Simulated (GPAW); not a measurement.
# Si (I4/mmm) in GPAW: convergence with density grid spacing (A)

Aim: find how far density grid spacing (A) must go before the results for Si settle, at PBE. This setting moves, with any that are tied to it; all else stays.

Program: GPAW 26.7.0. These are calculated values, not measurements. Logs are shortened: lines on timing, memory, paths and dates and some standing lists are left out, and cuts for length are marked. The log counts tension as positive stress, the text compression.

### Step 1. The crystal as given

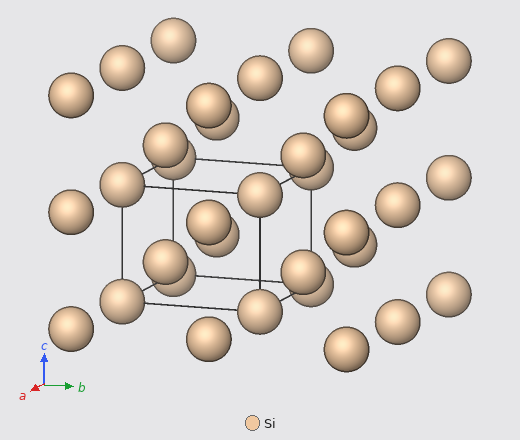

The structure, seen slightly off an axis (silicon light orange).

This isn't the form of Si at room conditions, which is diamond.

### Step 2. With density grid spacing (A) 0.24

run.py reads:

```python
from ase.dft.bandgap import bandgap
from ase.io import read, write
from ase.units import GPa
from gpaw import GPAW, PW

atoms = read('POSCAR')

calc = GPAW(mode=PW(600),
            h=0.24,
            xc='PBE',
            kpts={'size': (13, 13, 13), 'gamma': True},
            occupations={'name': 'fermi-dirac', 'width': 0.05},
            nbands=8,
            convergence={'density': 1e-05, 'energy': 1e-05},
            maxiter=100,
            txt='gpaw.txt')
atoms.calc = calc
energy = atoms.get_potential_energy()
forces = atoms.get_forces()
stress = atoms.get_stress()
calc.write('gs.gpw')
write('result.traj', atoms)
print(f'Energy: {energy:.6f} eV')
print('Forces (eV/A):')
print(forces.round(4))
print('Stress (GPa):', (stress / GPa).round(3))
print('Fermi level:', round(calc.get_fermi_level(), 4), 'eV')
print(f'Gap: {bandgap(calc)[0]:.4f} eV, direct: {bandgap(calc, direct=True)[0]:.4f} eV')
```

POSCAR reads:

```
Si
1.0
   -1.6269149300      1.6269149300      1.3203298500
    1.6269149300     -1.6269149300      1.3203298500
    1.6269149300      1.6269149300     -1.3203298500
Si
1
Direct
    0.0000000000      0.0000000000      0.0000000000
```

Potentials or basis: GPAW PAW data sets (gpaw-data 1.2.1), pw.

Command:

```bash
$ OMP_NUM_THREADS=1 python run.py
```

gpaw.txt:

```text
__  _  _
 | _ |_)|_||  |
 |__||  | ||/\| - 26.7.0

Input parameters:
  mode=PW(ecut=600.0),
  convergence={'density': 1e-05, 'energy': 1e-05},
  h=0.24,
  kpts=MonkhorstPack(size=(13, 13, 13), gamma=True),
  maxiter=100,
  nbands=8,
  occupations=Occupations(name='fermi-dirac', width=0.05),
  xc=XC(name='PBE')

Diagonalizing LCAO Hamiltonian
Converting LCAO to pw mode

       Si

Atoms  # Å, Bohr magnetons
|   | symbol |        x |        y |        z |    initial magnetic moments |
|---|--------|----------|----------|----------|-----------------------------|
| 0 |     Si | 0.000000 | 0.000000 | 0.000000 | ( 0.0000,  0.0000,  0.0000) |

Unit cell  # Å
| periodic |         x |         y |         z |  lengths |     angles |
|----------|-----------|-----------|-----------|----------|------------|
|      yes | -1.626915 |  1.626915 |  1.320330 | 2.652730 | 104.343234 |
|      yes |  1.626915 | -1.626915 |  1.320330 | 2.652730 | 104.343234 |
|      yes |  1.626915 |  1.626915 | -1.320330 | 2.652730 | 120.300802 |

Number of symmetries: 16
Symmetry operations  # r_c * U_cc + t_c -> r_c
|    | kind |            matrix            |
|----|------|------------------------------|
|  0 |  σ   |  1, 1, 1,  0, 0,-1,  0,-1, 0 |
|  1 |  C4  |  1, 1, 1,  0, 0,-1, -1, 0, 0 |
|  2 |  E   |  1, 0, 0,  0, 1, 0,  0, 0, 1 |
|  3 |  σ   |  1, 0, 0,  0, 1, 0, -1,-1,-1 |
|  4 |  σ   |  0, 1, 0,  1, 0, 0,  0, 0, 1 |
|  5 |  C2  |  0, 1, 0,  1, 0, 0, -1,-1,-1 |
|  6 |  C2  |  0, 0, 1, -1,-1,-1,  1, 0, 0 |
|  7 |  S4  |  0, 0, 1, -1,-1,-1,  0, 1, 0 |
|  8 |  C4  |  0, 0,-1,  1, 1, 1,  0,-1, 0 |
|  9 |  σ   |  0, 0,-1,  1, 1, 1, -1, 0, 0 |
| 10 |  σ   |  0,-1, 0, -1, 0, 0,  1, 1, 1 |
| 11 |  C2  |  0,-1, 0, -1, 0, 0,  0, 0,-1 |
| 12 |  C2  | -1, 0, 0,  0,-1, 0,  1, 1, 1 |
| 13 |  i   | -1, 0, 0,  0,-1, 0,  0, 0,-1 |
| 14 |  S4  | -1,-1,-1,  0, 0, 1,  1, 0, 0 |
| 15 |  C2  | -1,-1,-1,  0, 0, 1,  0, 1, 0 |

BZ-sampling:
  Number of BZ points: 2197
  Number of IBZ points: 196

  Monkhorst-Pack size: [13, 13, 13]
  Monkhorst-Pack shift: [0, 0, 0]

K-points  # in reciprocal-cell coordinates
|     |                                coordinates |     weight |
|-----|--------------------------------------------|------------|
|   0 | (  0.00000000,   0.00000000,   0.00000000) | 0.00045517 |
|   1 | (  0.07692308,  -0.07692308,   0.00000000) | 0.00182066 |
|   2 | (  0.07692308,  -0.07692308,   0.07692308) | 0.00182066 |
|   3 | (  0.07692308,   0.00000000,   0.00000000) | 0.00364133 |
|   4 | (  0.07692308,   0.07692308,  -0.07692308) | 0.00091033 |
|   5 | (  0.15384615,  -0.15384615,   0.00000000) | 0.00182066 |
|   6 | (  0.15384615,  -0.15384615,   0.07692308) | 0.00364133 |
|   7 | (  0.15384615,  -0.15384615,   0.15384615) | 0.00182066 |
|   8 | (  0.15384615,  -0.07692308,   0.00000000) | 0.00728266 |
|   9 | (  0.15384615,  -0.07692308,   0.07692308) | 0.00364133 |
| ... |                                            |            |
| 195 | (  0.46153846,   0.46153846,   0.46153846) | 0.00364133 |

Plane wave coefficients: 481
Cutoff: 600.0 eV

Spin-components: 1 (collinear spins)
Bands:           8
Projectors:      5
Spin-degeneracy: 2
Datatype:        complex128

Parallelization:
  kpt:    1
  domain: 1
  band:   1

Density:
  Valence electrons: 4.0
  Components: 1
  Grid points: [12 12 12]
  Charge: 0.0  # |e|

Potential:
  Grid points: [12 12 12]

species:
  Si:
    name:    Silicon
    Z:       14.0
    valence: 4
    core:    10
    charge:  0.0  # [|e|]
    compensation charges:
      type: gauss
      rc: 0.33  # [Å]
      lmax: 2
    cutoffs:
      filter: 1.86  # [Å]
      core: 2.06  # [Å]
    projectors
    | kind |    occ | energy [eV] | rcut [Å] |
    |------|--------|-------------|----------|
    |   3s |  2.000 |     -10.812 |    1.058 |
    |   3p |  2.000 |      -4.081 |    1.058 |
    |    s |        |      16.399 |    1.058 |
    |    p |        |      23.130 |    1.058 |
    |    d |        |       0.000 |    1.058 |

    Using partial waves for Si as LCAO basis

Reference energy: -7886.344250  # eV

eigensolver:
  PPCG
  Converge bands: occupied
  niter=2

density mixing:
  MSR1-Mixer
  Pratt-step length: 0.05
  Maximum mixing coefficient: 0.75
  Old densities: 10
  SVD Regularization: 0.005
  Good broyden scale: 1.0
  Trust region scale: 1.0
  Backstep threshold: 4.0
  History deletion threshold: 6.0
  Fourier metric: weight=20.0, sigma=0.015

occupation numbers:
  Fermi-Dirac:
    width: 0.0500  # eV

poisson solver:
  ecut: 4800.0  # eV

xc functional:
  name: PBE with 2 nearest neighbor stencil

convergence criteria:
- Maximum integral of absolute [dens]ity change: 1e-05 electrons / valence electron
- Maximum [total energy] change in last 3 cyles: 1e-05 eV / valence electron
- Maximum integral of absolute [eigenst]ate change: 4e-08 eV^2 / valence electron
maximum number of iterations: 100

SCF iterations
|iter     | |      energy | eigst |  dens |
|---------|-|-------------|-------|-------|
|iter:   1| |   -4.891136 | +0.05 |       |
|iter:   2| |   -4.892698 | -3.11 | -1.18 |
|iter:   3| |   -4.897357 | -3.46 | -1.20 |
|iter:   4| |   -4.898061 | -4.17 | -1.73 |
|iter:   5| |   -4.898070 | -6.06 | -2.75 |
|iter:   6| |   -4.898071c| -7.18 | -3.31 |
|iter:   7| |   -4.898071c| -8.28c| -4.52 |
|iter:   8| |   -4.898071c| -8.86c| -5.08c|

Converged in 8 steps
Energy contributions relative to reference atoms: (reference = -7886.344250)

Energy contributions:
  Kinetic:           4.986422
  Coulomb:          -3.027302
  Zero:             -0.022961
  External:          0.000000
  Xc:               -6.831803
  Entropy:          -0.004853
  Spinorbit:         0.000000
  ----------------------------
  Free energy:      -4.900498
  Extrapolated:     -4.898071

dipole moment: (-3.550534, -3.550534, -2.881451)  # |e|*Ang

Fermi level: 9.832
Eigenvalues  # (at kpt = [0.000, 0.000, 0.000])
| band index |      eig [eV] | occ [0-2] |
|------------|---------------|-----------|
|          0 |        -4.901 |     2.000 |
|          1 |        19.429 |     0.000 |
|          2 |        20.039 |     0.000 |
|          3 |        20.039 |     0.000 |
|          4 |        22.871 |     0.000 |
|          5 |        23.797 |     0.000 |
|          6 |        25.139 |     0.000 |
|          7 |        25.139 |     0.000 |

No gap
No difference between direct/indirect transitions

Forces  # eV/Ang
|       x |       y |        z |
|---------|---------|----------|
| 0.00000 | 0.00000 | -0.00000 |  # Si   0

Stress tensor  # eV/Ang^3
|         x |         y |         z |
|-----------|-----------|-----------|
| -0.031376 |  0.000000 |  0.000000 |
|  0.000000 | -0.031376 |  0.000000 |
|  0.000000 |  0.000000 | -0.013614 |

# Writing to gs.gpw (mode='')
```

Run time: 4.5 s. Hardware: 1 thread of AMD EPYC 9R45 (Zen 5), shared host; peak memory 0.15 GiB.

What came out:

```
Free energy            : -4.9005 eV
Pressure               : 4.1 GPa
Band gap on the k mesh : none (metal or under the smearing width)
```

### Step 3. With density grid spacing (A) 0.2

run.py, as its differences from that of step 2:

```diff
@@ -8,3 +8,3 @@
 calc = GPAW(mode=PW(600),
-            h=0.24,
+            h=0.2,
             xc='PBE',
```

POSCAR is that of step 2.

Potentials or basis: GPAW PAW data sets (gpaw-data 1.2.1), pw.

Command:

```bash
$ OMP_NUM_THREADS=1 python run.py
```

It took 4.8 s on 1 thread of AMD EPYC 9R45 (Zen 5), shared host; peak memory 0.15 GiB.

What came out:

```yaml
Free_energy: -4.9006 eV
Pressure: 4.1 GPa
Band_gap_on_the_k_mesh: none (metal or under the smearing width)
```

### Step 4. With density grid spacing (A) 0.17

run.py, as its differences from that of step 3:

```diff
@@ -8,3 +8,3 @@
 calc = GPAW(mode=PW(600),
-            h=0.2,
+            h=0.17,
             xc='PBE',
```

POSCAR is that of step 3.

Command:

```bash
$ OMP_NUM_THREADS=1 python run.py
```

It took 5.9 s on 1 thread of AMD EPYC 9R45 (Zen 5), shared host; peak memory 0.15 GiB.

Results:

```
Free energy            : -4.9006 eV
Pressure               : 4.1 GPa
Band gap on the k mesh : none (metal or under the smearing width)
```

### Step 5. With density grid spacing (A) 0.15

run.py, as its differences from that of step 4:

```diff
@@ -8,3 +8,3 @@
 calc = GPAW(mode=PW(600),
-            h=0.17,
+            h=0.15,
             xc='PBE',
```

POSCAR is that of step 4.

Command:

```bash
$ OMP_NUM_THREADS=1 python run.py
```

It took 9.3 s on 1 thread of AMD EPYC 9R45 (Zen 5), shared host; peak memory 0.15 GiB.

It converged, with:

```yaml
Free_energy: -4.9006 eV
Pressure: 4.1 GPa
Band_gap_on_the_k_mesh: none (metal or under the smearing width)
```

### Step 6. With density grid spacing (A) 0.13

run.py, as its differences from that of step 5:

```diff
@@ -8,3 +8,3 @@
 calc = GPAW(mode=PW(600),
-            h=0.15,
+            h=0.13,
             xc='PBE',
```

POSCAR is that of step 5.

Potentials or basis: GPAW PAW data sets (gpaw-data 1.2.1), pw.

Command:

```bash
$ OMP_NUM_THREADS=1 python run.py
```

It took 13 s on 1 thread of AMD EPYC 9R45 (Zen 5), shared host; peak memory 0.16 GiB.

Results (log left out):

| Item | Value |
| --- | --- |
| Free energy | -4.9006 eV |
| Pressure | 4.1 GPa |
| Band gap on the k mesh | none (metal or under the smearing width) |

### Step 7. With density grid spacing (A) 0.11

run.py, as its differences from that of step 6:

```diff
@@ -8,3 +8,3 @@
 calc = GPAW(mode=PW(600),
-            h=0.13,
+            h=0.11,
             xc='PBE',
```

POSCAR is that of step 6.

Command:

```bash
$ OMP_NUM_THREADS=1 python run.py
```

It took 13 s on 1 thread of AMD EPYC 9R45 (Zen 5), shared host; peak memory 0.16 GiB.

It converged, with:

| Item | Value |
| --- | --- |
| Free energy | -4.9006 eV |
| Pressure | 4.1 GPa |
| Band gap on the k mesh | none (metal or under the smearing width) |

### Step 8. With density grid spacing (A) 0.09

run.py, as its differences from that of step 7:

```diff
@@ -8,3 +8,3 @@
 calc = GPAW(mode=PW(600),
-            h=0.11,
+            h=0.09,
             xc='PBE',
```

POSCAR is that of step 7.

Command:

```bash
$ OMP_NUM_THREADS=1 python run.py
```

Wall time 23 s (1 thread of AMD EPYC 9R45 (Zen 5), shared host); peak memory 0.18 GiB.

It converged, with:

```
Free energy            : -4.9006 eV
Pressure               : 4.1 GPa
Band gap on the k mesh : none (metal or under the smearing width)
```

### Step 9. The series at a glance

| density grid spacing (A) | energy less the tightest run, at zero smearing (meV/atom) | SCF cycles | CPU time (s) | peak memory (GiB) |
| --- | --- | --- | --- | --- |
| 0.24 | 0.10 | 8 | 4.1 | 0.15 |
| 0.2 | 0.00 | 8 | 4.8 | 0.15 |
| 0.17 | 0.00 | 8 | 5.9 | 0.15 |
| 0.15 | 0.00 | 8 | 9.3 | 0.15 |
| 0.13 | 0.00 | 8 | 13 | 0.16 |
| 0.11 | 0.00 | 8 | 13 | 0.16 |
| 0.09 | 0.00 | 8 | 23 | 0.18 |

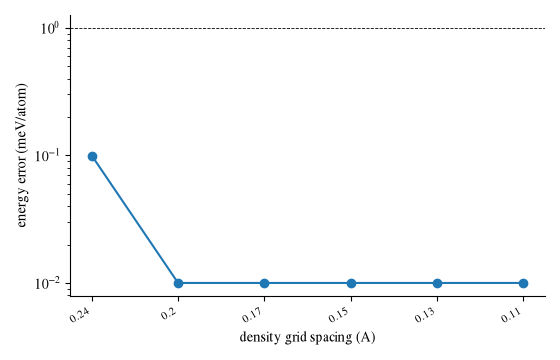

Size of the energy error against the tightest run, which is left out; errors under 0.01 meV/atom are drawn at 0.01, and the dashed line marks 1 meV/atom.

Against the tightest run, the energy stays within 1 meV/atom from 0.24 on. The tightest run that finished is the yardstick and may itself not be fully converged.
